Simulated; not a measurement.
## CdHg2Te4: single-point calculation

System: CdHg2Te4 (7 atoms in the cell).
Method: DFT, LDA, plane waves, PAW, PAW set soft_1, no spin polarisation.

The structure derives from a Materials Project entry. Some settings of this run were made unusual or wrong on purpose. Figures and captions count atoms from 1; the log counts them from 0 in places.

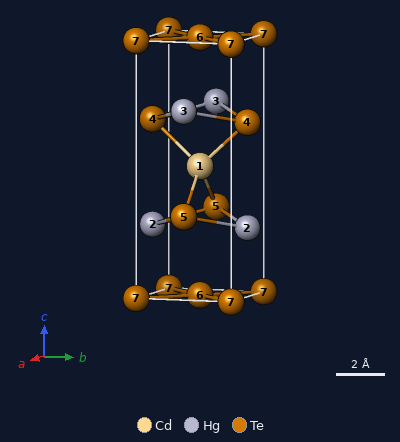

Figure 1. The structure (ball-and-stick view of the cell of the calculation, seen slightly off an axis; atoms are numbered from 1 in the order of the input).

## Input file
```yaml
crystal:
  lattice:
    - [4.2238252409, 0.0, 0.0]
    - [0.0, 4.2238252409, 0.0]
    - [0.0, 0.0, 10.9180048783]
  atoms:
    - { symbol: Cd, position: [0.5, 0.5, 0.5] }
    - { symbol: Hg, position: [0.5, 0.0, 0.2679667562] }
    - { symbol: Hg, position: [0.0, 0.5, 0.7320332438] }
    - { symbol: Te, position: [0.5, 0.0, 0.6765828705] }
    - { symbol: Te, position: [0.0, 0.5, 0.3234171295] }
    - { symbol: Te, position: [0.5, 0.5, 0.0] }
    - { symbol: Te, position: [0.0, 0.0, 0.0] }
basis:
  ecutwfc: 420
kpoints:
  mp_grid: { grid: [8, 8, 4] }
hamiltonian:
  xc: lda
  pseudopotentials: { kind: paw, paw: { folder: soft_1 } }
scf:
  occupations: { method: methfessel_paxton, width: 1.0 }
  max_iter: 100
output:
  forces: true
  eigenvalues: true
  stress: true
```

Launched with:
```bash
dft run input.yaml --threads 4 --pin off --max-ram 8192MiB --backend cpu --events-out ev --progress --plain --runs-dir out
```

## Output
```
Warning: [file] the record states the generating functional pbe (its physics header spells it `PBE`), which answers neither for hamiltonian.xc's functional nor for the lda family's — results may be inconsistent (PPs are generated against a specific XC)
Warning: [file] the record states the generating functional pbe (its physics header spells it `PBE`), which answers neither for hamiltonian.xc's functional nor for the lda family's — results may be inconsistent (PPs are generated against a specific XC)
Warning: [file] the record states the generating functional pbe (its physics header spells it `PBE`), which answers neither for hamiltonian.xc's functional nor for the lda family's — results may be inconsistent (PPs are generated against a specific XC)
band count auto-derived: 84 (N_el = 124.0; filled up to band 62; 75 by the electrons, moments and atoms)
Engine: dft, aarch64-unknown-linux-gnu
Pseudopotentials: kind: paw
Pseudopotential: Cd, paw, valence charge 20, recommended cutoff 420 eV (normal), [file]
Pseudopotential: Hg, paw, valence charge 20, recommended cutoff 420 eV (normal), [file]
Pseudopotential: Te, paw, valence charge 16, recommended cutoff 420 eV (normal), [file]
Functional definition: SPW92
  exchange = slater_x
  correlation = pw_c
Crystal: 7 atoms, lattice volume = 194.785 Å³
Basis set: ecut = 420 eV, 3753 PW (Γ)
Bands: 84, of which v1, the nominal top of the filled ones, is band 62 counted from 1 (61 counted from 0)
Symmetry: 8 space group operations
Space group: P-4m2 (ITA 115), of the structure as read, at distance tolerance 5.8e-5 Å
k-points: 45 of 256 (time reversal used)
Non-local potential: Cd, projectors of the file, l = 0: 3, l = 1: 2, l = 2: 2, l = 3: 1
Non-local potential: Hg, projectors of the file, l = 0: 3, l = 1: 2, l = 2: 2, l = 3: 1
Non-local potential: Te, projectors of the file, l = 0: 2, l = 1: 2, l = 2: 2, l = 3: 1
PAW form: soft (Blöchl's): semilocal exchange-correlation on the pseudo side does not see the compensation charge
PAW frozen core: Cd, regenerated for the run's functional, and the local potential with it (the file was generated under x = pbe(κ = 0.804, μ = 0.2195149727645171), c = pbe(β = 0.06672455060314922))
PAW frozen core: Hg, regenerated for the run's functional, and the local potential with it (the file was generated under x = pbe(κ = 0.804, μ = 0.2195149727645171), c = pbe(β = 0.06672455060314922))
PAW frozen core: Te, regenerated for the run's functional, and the local potential with it (the file was generated under x = pbe(κ = 0.804, μ = 0.2195149727645171), c = pbe(β = 0.06672455060314922))
PAW one-centre angular grid: Cd, 590 points (default); XC on 64 Gauss nodes
PAW one-centre angular grid: Hg, 590 points (default); XC on 64 Gauss nodes
PAW one-centre angular grid: Te, 590 points (default); XC on 64 Gauss nodes
Initial density: superposition of atomic densities (chi_scale 0.1, normalization cell, long waves kept (reshape's long-wave potential 0.79 eV rms))
Initial wavefunctions: pseudopotential atomic-orbital guess
Functional: x = slater, c = lda
SCF iter   1: F=—  HF=-62477.792064 eV  |F-HF|=—  |Δ(HF+E_count)|=         —  Δρ=3.42e-2  dr2=2.67e1  ethr=3.10e-3  ⟨swp⟩=12.2  Hψ=19662  notcnv=0
preconditioner: auto → LDOS  [metal: Δε(μ)=0.046 eV  Ē_g=12.564 eV  σ=1.000 eV  W_gap=0.04  n_scr=56 (ndim 8)  ℏωp=20.6 eV  f_vac=0.024  D(μ)=3.12/eV (n_scr^D=16)  β→1.0]
SCF iter   2: F=—  HF=-62475.998761 eV  |F-HF|=—  |Δ(HF+E_count)|=    1.79e0  S|Δr|=    0.00e0  Δρ=3.25e-2  dr2=4.66e0  ethr=3.10e-3  ⟨swp⟩=2.5  Hψ=7834  notcnv=0  defer=249
SCF iter   3: F=—  HF=-62474.969170 eV  |F-HF|=—  |Δ(HF+E_count)|=    1.03e0  S|Δr|=    0.00e0  Δρ=6.98e-3  dr2=2.80e-1  ethr=3.10e-3  ⟨swp⟩=2.0  Hψ=6166  notcnv=0  defer=74
SCF iter   4: F=—  HF=-62474.923517 eV  |F-HF|=—  |Δ(HF+E_count)|=   4.57e-2  S|Δr|=    0.00e0  Δρ=1.14e-3  dr2=1.22e-2  ethr=2.26e-4  ⟨swp⟩=2.2  Hψ=5423  notcnv=0  defer=107
SCF iter   5: F=—  HF=-62474.921843 eV  |F-HF|=—  |Δ(HF+E_count)|=   1.67e-3  S|Δr|=    0.00e0  Δρ=3.99e-4  dr2=5.47e-4  ethr=9.81e-6  ⟨swp⟩=2.1  Hψ=4586  notcnv=0  defer=107
SCF iter   6: F=—  HF=-62474.921745 eV  |F-HF|=—  |Δ(HF+E_count)|=   9.81e-5  S|Δr|=    0.00e0  Δρ=9.72e-5  dr2=1.63e-5  ethr=4.41e-7  ⟨swp⟩=2.0  Hψ=6185  notcnv=0  defer=107
SCF iter   7: F=—  HF=-62474.921618 eV  |F-HF|=—  |Δ(HF+E_count)|=   1.27e-4  S|Δr|=    0.00e0  Δρ=3.66e-5  dr2=2.82e-6  ethr=1.31e-8  ⟨swp⟩=2.0  Hψ=6649  notcnv=0  defer=111
SCF iter   8: F=-62474.921617 eV  HF=-62474.921617 eV  |F-HF|=4.67e-8  |Δ(HF+E_count)|=   6.79e-7  S|Δr|=    0.00e0  Δρ=7.77e-6  dr2=7.93e-8  ethr=8.06e-11  ⟨swp⟩=15.6  Hψ=24213  notcnv=0
SCF 1 converged in 8 iterations: F = -62474.921617 eV  dr2 = 7.93e-8
  greatest PAW one-centre occupation: 1.001 electrons in one spin orbital (limit 2), on the Cd atom at site 0 (counted from 0), in its partial waves of l = 0
```

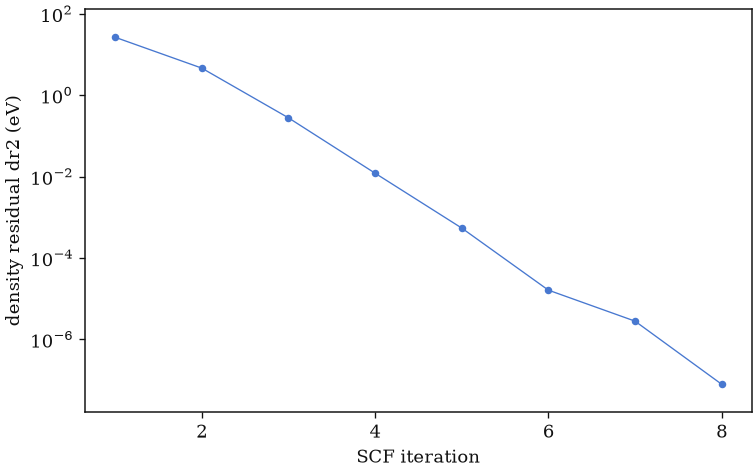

Figure 2. Convergence of the self-consistent field: density residual dr2 against the SCF iteration. The residual falls at every step.

```
SCF converged after 8 iterations
Stability not checked: this state was not tested for a lower state beside it, because cold or Methfessel-Paxton smearing, or corrected tetrahedra, fill the levels in a way that the test cannot read (fill_not_monotonic; see scf.lower_state_search)
Free energy (F): -62474.921617 eV
Harris-Foulkes:  -62474.921617 eV  (|F-HF|=4.67e-8)
Internal energy: -62475.039565 eV  (E = F + TS)
E sigma→0 (E₀):  -62474.951104 eV
Entropy (-TS):   0.117948 eV (16.850 meV/atom)
Fermi energy:    10.986466 eV
Step filling:    the computed levels leave a gap of 0.0312 eV = 0.0 smearing widths at the electron count; against every level under it full and every level over it empty, smearing changes F+E_penalty+E_count by +70.144 meV and its σ→0 estimate by +40.657 meV
--- Per-component energies (eV) ---
  E_band       = -2284.941801
  E_kinetic    = 2289.191832
  E_local      = -15446.705487  (includes V_loc(G=0)·N_el)
  E_nonlocal   = 591.438821
  E_hartree    = 7228.438665
  E_xc         = -1064.149152
  E_vxc        = -1108.102368  (∫ρ·V_xc dr)
  E_paw        = -41368.136575  (= ΣΔE_a)
  E_vpaw       = -3067.633634  (= ΣTr[D̂ρ^β])
  E_aug_tail   = 0.001391  (compensation charges beyond the density's cutoff)
  E_ewald      = -14709.752489
  E_core_change = 4.633428  (= ΣΔE_core)
  E_smearing   = 0.117948  (= −TS)
  E_closure    = 0.000000  (closes the sum)
  Σ components = -62474.921617   (vs F -62474.921617, Δ=0.00e0)
--- Forces (eV/Å), atoms counted from 1 ---
  atom   1  Cd     0.00000000     0.00000000    -0.00000000
  atom   2  Hg    -0.00000000     0.00000000    -0.00882595
  atom   3  Hg    -0.00000000    -0.00000000     0.00882595
  atom   4  Te     0.00000000     0.00000000    -0.04931255
  atom   5  Te     0.00000000    -0.00000000     0.04931255
  atom   6  Te    -0.00000000    -0.00000000     0.00000000
  atom   7  Te     0.00000000     0.00000000    -0.00000000
  max |Σ_I F_I| component: 1.57e-16 eV/Å
--- Stress (GPa, compression-positive) ---
       -0.139249       0.000000       0.000000
        0.000000      -0.139249       0.000000
        0.000000       0.000000       0.195754
  P = ⅓ Tr σ = -0.0276 GPa (-0.276 kbar)
--- Band table (eV; the first three rows and the last of 45) ---
  k-point 0: bands = ["-103.9018", "-103.9018", "-91.5007", "-52.6485", "-52.6300", "-52.6300", "-52.1119", "-52.1119", "-52.0952", "-52.0952", "-52.0913", "-52.0913", "-26.1496", "-26.0933", "-25.9977", "-25.9474", "-25.9474", "-25.9464", "-25.9206", "-25.8563", "-25.8563", "-25.8038", "-25.7438", "-25.7437", "-25.7375", "-25.7375", "-25.6958", "-25.6958", "-25.6576", "-25.6576", "-25.6511", "-25.6511", "-2.5880", "-1.0573", "-0.8505", "2.1589", "2.1589", "2.2614", "2.2913", "2.4584", "2.6921", "4.1998", "4.2322", "4.3503", "4.3904", "4.3958", "4.4194", "4.4194", "4.4680", "4.5329", "4.5329", "5.9956", "6.7988", "6.9573", "6.9573", "8.6160", "9.0647", "9.0647", "9.4543", "9.6031", "9.6031", "10.2287", "11.5925", "13.4980", "13.8410", "14.0275", "14.0275", "15.2060", "15.8184", "16.0003", "16.0908", "16.0908", "16.7028", "17.0447", "17.0447", "18.7275", "18.9682", "18.9682", "19.2805", "19.8048", "20.2191", "20.2191", "20.8486", "21.5837"]
  k-point 1: bands = ["-103.9018", "-103.9018", "-91.5007", "-52.6485", "-52.6300", "-52.6300", "-52.1119", "-52.1119", "-52.0952", "-52.0952", "-52.0913", "-52.0913", "-26.1496", "-26.0933", "-25.9977", "-25.9474", "-25.9474", "-25.9464", "-25.9206", "-25.8563", "-25.8563", "-25.8038", "-25.7438", "-25.7436", "-25.7375", "-25.7375", "-25.6958", "-25.6958", "-25.6576", "-25.6576", "-25.6511", "-25.6511", "-2.5857", "-1.0998", "-0.8080", "2.1589", "2.1589", "2.2694", "2.2921", "2.4584", "2.6907", "4.1853", "4.2574", "4.3340", "4.3903", "4.3958", "4.4294", "4.4294", "4.5019", "4.5212", "4.5212", "5.6847", "6.9665", "6.9665", "7.2694", "8.4432", "9.0091", "9.0091", "9.5423", "9.6577", "9.6577", "10.0987", "11.5926", "13.2081", "14.0271", "14.0271", "14.2175", "14.6755", "15.9367", "15.9367", "16.0672", "16.1979", "17.1673", "17.3371", "17.3371", "18.7275", "18.7631", "18.7631", "19.3461", "19.6697", "20.2211", "20.4342", "20.4343", "21.3905"]
  k-point 2: bands = ["-103.9018", "-103.9018", "-91.5007", "-52.6485", "-52.6300", "-52.6300", "-52.1119", "-52.1119", "-52.0952", "-52.0952", "-52.0913", "-52.0913", "-26.1496", "-26.0933", "-25.9977", "-25.9474", "-25.9474", "-25.9464", "-25.9206", "-25.8563", "-25.8563", "-25.8038", "-25.7438", "-25.7436", "-25.7375", "-25.7375", "-25.6958", "-25.6958", "-25.6576", "-25.6576", "-25.6511", "-25.6511", "-2.5834", "-1.1325", "-0.7752", "2.1589", "2.1589", "2.2776", "2.2928", "2.4584", "2.6893", "4.1766", "4.2923", "4.3034", "4.3903", "4.3959", "4.4429", "4.4429", "4.5062", "4.5062", "4.5417", "5.4723", "6.9759", "6.9759", "7.9543", "7.9546", "8.9611", "8.9611", "9.7047", "9.7047", "9.7277", "9.8604", "11.5926", "13.1256", "14.0267", "14.0267", "14.1506", "14.6060", "15.8228", "15.8228", "16.0593", "16.4694", "17.6542", "17.6542", "17.9033", "18.5160", "18.5160", "18.5910", "18.7275", "20.0612", "20.3918", "20.4981", "20.7023", "20.7023"]
  k-point 44: bands = ["-103.9018", "-103.9018", "-91.5007", "-52.6485", "-52.6302", "-52.6302", "-52.1122", "-52.1121", "-52.0952", "-52.0952", "-52.0916", "-52.0916", "-26.0918", "-26.0733", "-26.0417", "-26.0117", "-25.9490", "-25.9490", "-25.8844", "-25.8554", "-25.8554", "-25.8035", "-25.7407", "-25.7407", "-25.7384", "-25.7384", "-25.6964", "-25.6959", "-25.6581", "-25.6579", "-25.6499", "-25.6499", "-0.3195", "-0.3195", "-0.0459", "0.0118", "2.2097", "2.3237", "2.4287", "2.4359", "2.4359", "4.1206", "4.2508", "4.2887", "4.2887", "4.3637", "4.4296", "4.6369", "4.6369", "4.9250", "4.9250", "5.0433", "5.0433", "6.0217", "7.0162", "7.2083", "7.6624", "7.6624", "7.7341", "9.1904", "9.1904", "9.4287", "10.0259", "12.4569", "13.8909", "13.8909", "15.6993", "15.7090", "15.7709", "15.7709", "16.0385", "16.0385", "16.7369", "19.7091", "19.8381", "20.4092", "21.0120", "21.0120", "21.6453", "22.2554", "22.3759", "22.7452", "22.7452", "23.1472"]
```

## What the run reported

- outcome: converged
- space group (tolerance 0.01 Å): P-4m2 (115)
- electrons treated: 124
- free energy: −62474.9216 eV
- Fermi energy: 10.986 eV
- gap on the k-point mesh: none (metallic)
- pressure: −0.03 GPa
- largest force (length of the vector): 0.049 eV/Å
- hardware: 4 threads of Arm Neoverse N1, 98 GiB of memory available, shared host
- wall time: 34 s (CPU time 2.2 min)
- peak memory: 0.9 GiB

## Diagnosis

This input holds a deliberate fault: a smearing of electronvolts (`scf.occupations`). So wide a smearing fills empty bands and washes out gaps and moments. The run converged all the same; its numbers are those of the faulty input and shouldn't be used. Warnings of the run: the PAW datasets were made with another functional.
